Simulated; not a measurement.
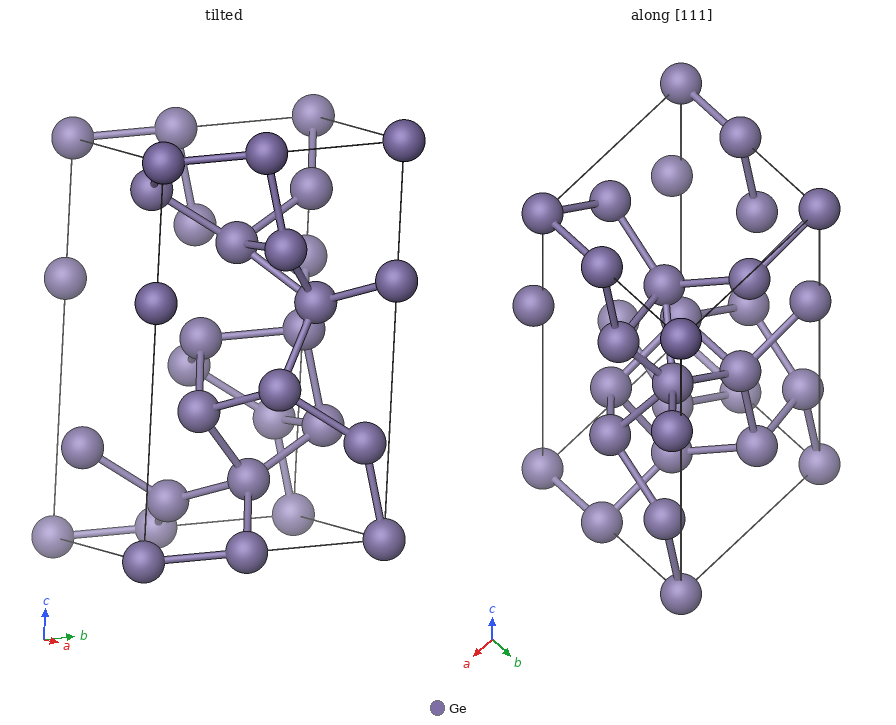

The figure gives a ball-and-stick picture of the atoms, viewed slightly off an axis and along [111]. The parallelepiped is the unit cell. Cell: a = 6.113 Å, b = 5.973 Å, c = 10.145 Å, α = 82.48°, β = 82.39°, γ = 70.99°.

- The element is germanium.
- The atoms as placed leave only P1.
- The cell holds 16 atoms.

The structure was taken from a structure listed in the Materials Project. The cell was then strained or its atoms displaced on purpose. A calculation with the program used it as input.

At this level of theory the cell isn't at rest (force components up to 6.1 eV/Å), so its distances can differ from those at equilibrium, the more so the softer the solid.

Run time: the PBE single point behind this (16 atoms in its input) needed 3.7 min of wall time on 2 threads of AMD EPYC 7R43 (Zen 3), with a peak memory of 3 GiB. The host was shared, so the time is rough. The program was a development build.
